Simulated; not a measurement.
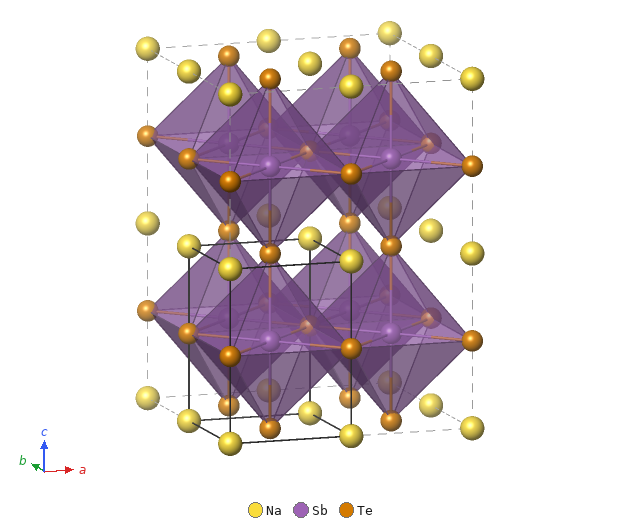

Polyhedra are drawn about Sb (bonds: Sb–Te below 3.5 Å); other atoms are plain spheres.

NaSbTe2 (space group P4/mmm, No. 123). Coordinates: the input geometry of an electronic-structure calculation (not necessarily at equilibrium).

Sharing among the drawn polyhedra:

```csv
site,polyhedron,corner-sharing neighbours,edge-sharing,face-sharing,bond (Å)
Sb,SbTe6 octahedron,6,4,0,3.10–3.15
```

They form a three-dimensional framework of corner- and edge-sharing octahedra.

Time and hardware: the PBE single point behind this (4 atoms in its input) took 34 s on one thread (processor not recorded). The program was a development build.
